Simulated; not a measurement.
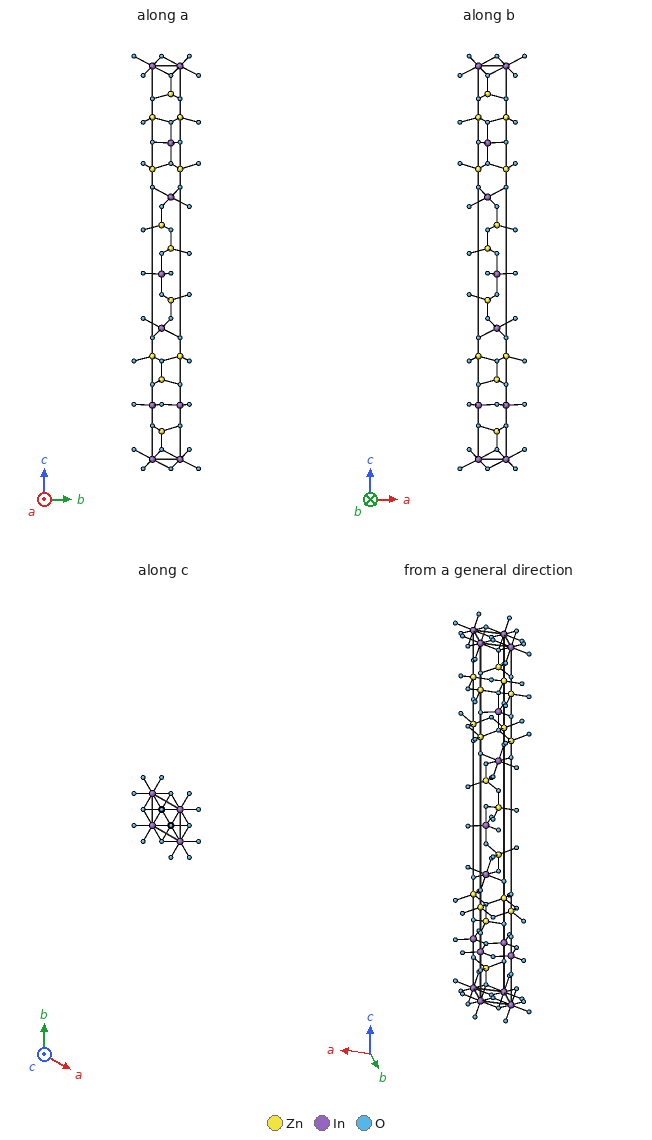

A ball-and-stick picture of a crystal structure, seen along the a axis, along the b axis, along the c axis and from a general direction. The edges of the conventional unit cell are marked. A few atoms beyond the faces are included.

Contacts drawn as bonds: In–O up to 2.70 Å, O–Zn up to 2.44 Å (cut-off distances).

The composition is Zn3In2O6.

### How many neighbours does Zn have, and of what kind?

Each Zn has four O in a distorted tetrahedral arrangement.

### What is the topology of the bonding, in broad terms?

The bonds build a three-dimensional framework.

Origin of the cell: a structure listed in the Materials Project. Earlier steps of the study may have refined or changed the cell and positions. It was set up as input for a calculation with the program.

The r2SCAN cell relaxation behind this was stopped at its time limit after 15 min of wall time on 2 threads of Intel Xeon at 2.5 GHz (Skylake/Cascade Lake). Shared host; development build.
